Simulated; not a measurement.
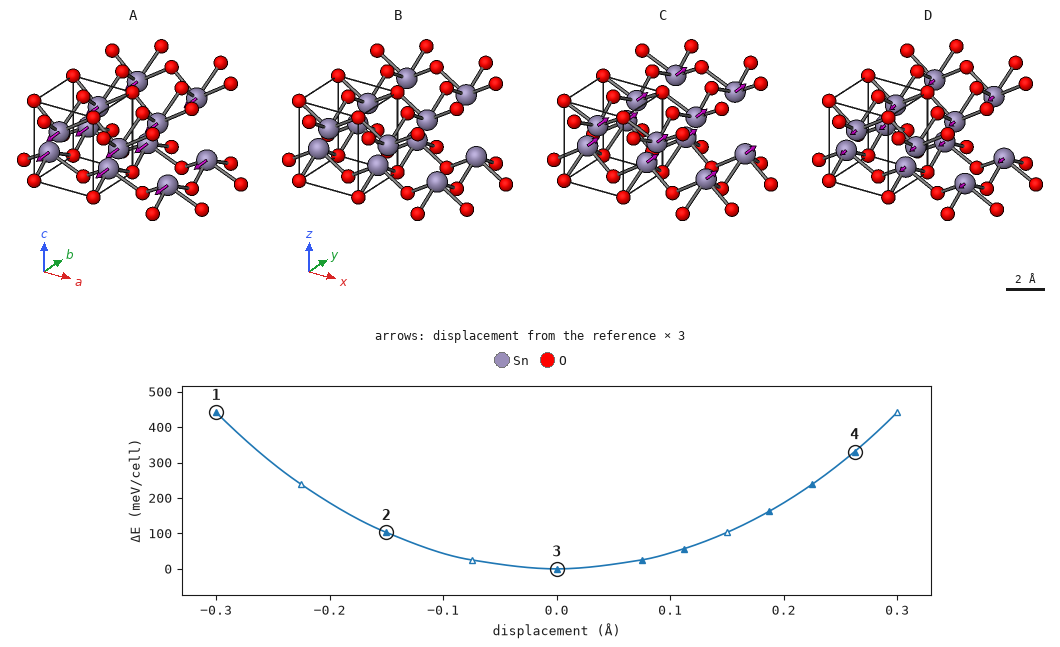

Energy scan for a crystal of SnO (P4/nmm), in which the whole Sn sublattice is shifted rigidly, along Cartesian [1 1 1], all else fixed. The frames are shuffled; the numbered points of the plot belong to them. Hollow markers are points alike by symmetry, not computed again. The picture is a ball-and-stick view of the cell of the calculation, repeated 2 × 2 × 1 with one cell outlined, seen from a free direction. Purple arrows: displacements from the reference.

Level of theory: DFT PBE+D3(BJ), scalar-relativistic, plane waves, PAW. Set-up: plane-wave cutoff 420 eV; k-point mesh 12 × 12 × 10; occupations gaussian; smearing width 0.15 eV; no spin polarisation. Energies (free energies at the smearing named) are counted from the relaxed crystal.

Q: Match the frames to the points.

A: Point 1 is frame A (the displacement −0.30 Å, 442 meV/cell); 2 is frame D (the displacement −0.15 Å, 103 meV/cell); 3 is frame B (the displacement 0.00 Å, 0 meV/cell); 4 is frame C (the displacement 0.2625 Å, 331 meV/cell). The lowest computed point lies at the displacement 0.00 Å (0 meV/cell). The end points stand at 442 meV/cell (−0.30 Å) and 442 meV/cell (0.30 Å). A fit over the points gives a curvature at zero of about 9.1 eV/Å² per cell. The well is symmetric. At the highest point the shortest interatomic distance is 2.01 Å, against 2.24 Å in the reference. The distortion takes the space group from P4/nmm to Cm.

Timing: 8 of the runs behind this (PBE+D3(BJ) single point; inputs of 4 atoms) took 10 to 73 s of wall time each (median 27 s), on 1 to 2 threads of various Arm Neoverse and Intel Xeon processors. Launch command of the longest: `dft run input.yaml --threads 1 --pin off --max-ram 2560MiB --backend cpu --events-out ev --progress --plain --runs-dir out`. The hosts were shared, so the times are rough. The program was a development build.
